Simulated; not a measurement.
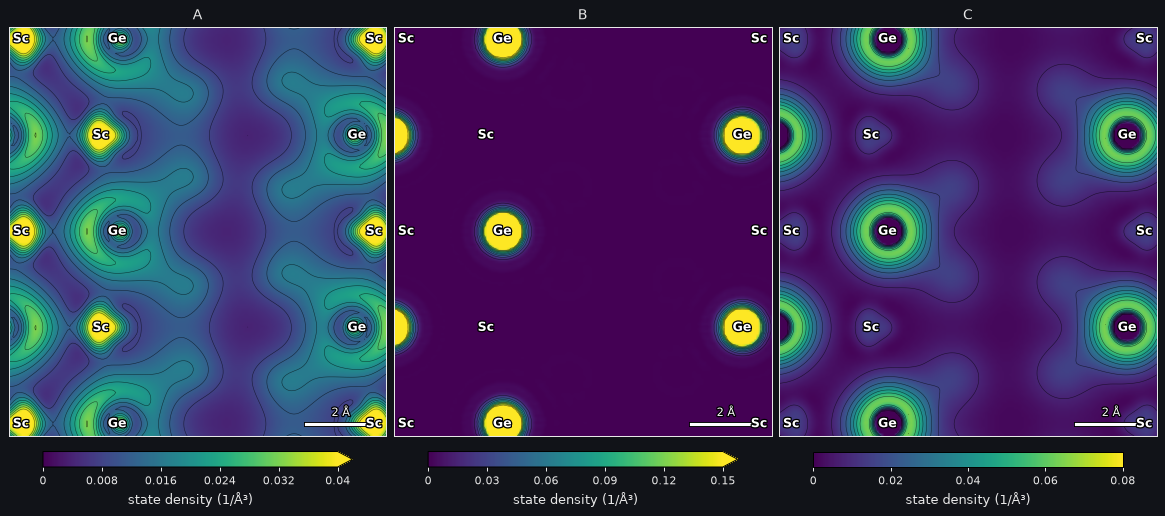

ScGe: densities of the states in three energy windows, on the (101) plane of the conventional cell.

Space group Cmcm. The cell comes from a database of computed structures, not from a measurement.

These are results of DFT PBE, scalar-relativistic, plane waves, PAW, not measurements.

Core electrons are frozen (PAW), so the fields are smoothed inside the atomic spheres.

Question: The windows, about the Fermi level, are −24.37 to −24.09 eV, −11.4 to −6.4 eV and −3.4 to −1.7 eV. Which panel shows which?

Answer: Panel A: −3.4 to −1.7 eV, the middle third of the occupied valence band, mainly Ge 4p (65 %) and Sc 3d (25 %).
Panel B: −24.37 to −24.09 eV, a separate group of bands (semicore or deep states), mainly Ge 3d (over 95 %).
Panel C: −11.4 to −6.4 eV, a separate group of bands, mainly Ge 4s (65 %), Ge 4p (15 %) and Sc 4s (10 %).
The characters are Löwdin shares on a minimal set of atomic orbitals. At the bottom of an sp band the diffuse p orbitals of such a set take a share of s-like charge between the atoms, so the p share there is overstated.

Run time: 10 s on 1 thread of Intel(R) Xeon(R) 6975P-C (Granite Rapids) (shared host), peak memory 0.61 GiB.
